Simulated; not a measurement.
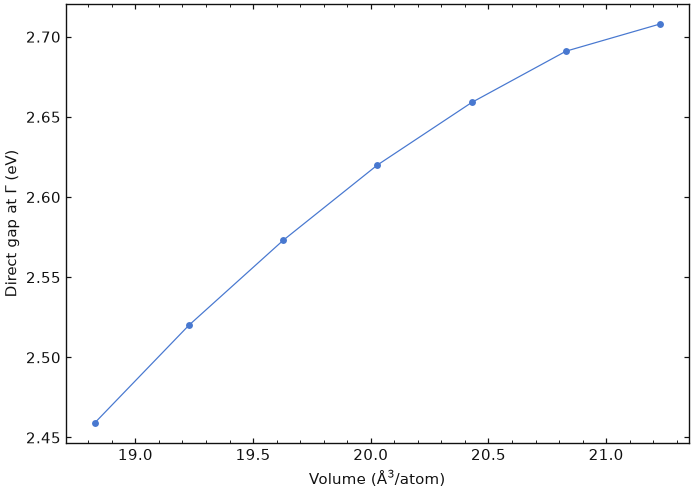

Direct gap at Γ.

System: BaSrO2, space group P4/mmm, 4 atoms in the cell. The cell is scaled at fixed shape and fractional positions. At 20.03 Å³/atom, a = 3.842 Å, c = 5.428 Å (tetragonal axes). Level of theory: PBE, built-in PAW, no spin polarisation, no spin-orbit coupling, 7×7×5 k mesh, 420 eV cutoff.

Q: How does this gap move from 18.83 Å³/atom to 21.23 Å³/atom?

A: Γ rises by 0.25 eV.

Q: What is the deformation potential dE/d ln V?

A: A straight line against ln V has a slope of +2.1 eV at Γ.

The values:
```
       volume  Γ (eV)
18.83 Å³/atom    2.46
19.23 Å³/atom    2.52
19.63 Å³/atom    2.57
20.03 Å³/atom    2.62
20.43 Å³/atom    2.66
20.83 Å³/atom    2.69
21.23 Å³/atom    2.71
```

The smallest gap over all k points computed is 2.18, 2.25, 2.31, 2.37, 2.42, 2.47 and 2.51 eV in turn; it lies up to 0.28 eV under the lowest value plotted. LDA, GGA and most meta-GGA functionals understate gaps. The cell comes from a database of computed structures, and whether it is the stable form of this composition wasn't checked. A mesh with an odd division misses points of the zone boundary, where a smaller gap can lie.

Time and hardware: 7 timed runs behind this (PBE single point; inputs of 4 atoms) needed 1.4 to 1.9 s of wall time each (median 1.5 s), on 2 threads of Arm Neoverse V2. Launch command: `dft run input.yaml --threads 2 --pin off --max-ram 5120MiB --backend cpu --events-out ev --progress --plain --runs-dir out`. The hosts were shared with other jobs. The program was a development build.
